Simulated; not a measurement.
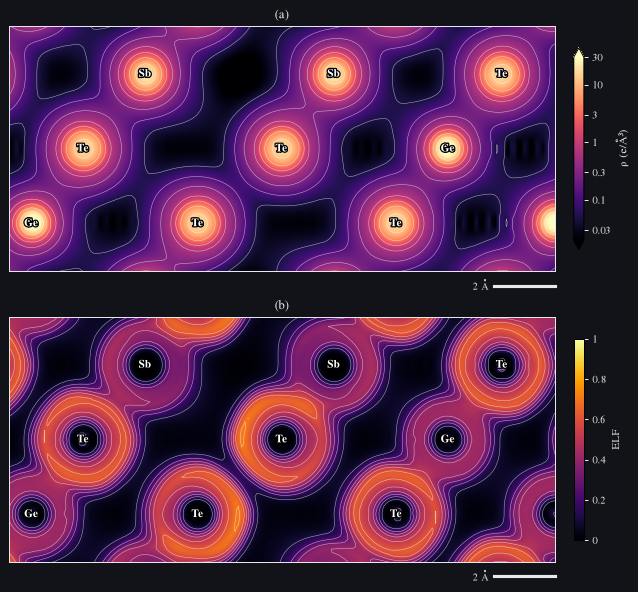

The picture shows: Ge$_{2}$Sb$_{2}$Te$_{5}$. (a) valence charge density (pseudo); (b) ELF on the (110) plane of the conventional cell.

Space group P-1; a cell that goes back to a database of computed crystals (as listed there, or changed since), not necessarily the ambient phase.

All numbers below come from Kohn-Sham DFT of a periodic cell, PBE, built-in PAW.

In a PAW calculation such maps are meaningful between the atoms, not at the nuclei.

Interpret the plot.

Answer.
- The section cuts through Te, Sb and Ge sites.
- Ge–Te (2.96 Å): the density is about 0.27 e/Å³ at the midpoint; the ELF peaks at about 0.65 in the valence shell of Te, 1.3 Å from its nucleus, and is about 0.55 at the midpoint.
- Sb–Te (2.97 Å): ρ is about 0.33 e/Å³ halfway; the ELF peaks at about 0.65 in the valence shell of Te, 1.3 Å from its nucleus, and is about 0.60 at the midpoint.
- Ge–Te (3.01 Å): ρ at the midpoint is about 0.25 e/Å³; the ELF peaks at about 0.65 in the valence shell of Te, 1.3 Å from its nucleus, and is about 0.55 at the midpoint.
- Sb–Te (3.17 Å): ρ at the midpoint is about 0.23 e/Å³; the ELF peaks at about 0.60 in the valence shell of Te, 1.3 Å from its nucleus, and is about 0.45 at the midpoint.
- Between the atoms the lowest density in this plane is 0.006 e/Å³.

Run time: the PBE single point behind this (9 atoms in its input) needed 10 s on 4 threads of Arm Neoverse V2, with a peak memory of 1 GiB. Launch command: `dft run input.yaml --threads 4 --pin off --max-ram 11264MiB --backend cpu --events-out ev --progress --plain --runs-dir out`. The host was shared, so the time is rough. The program was a development build.
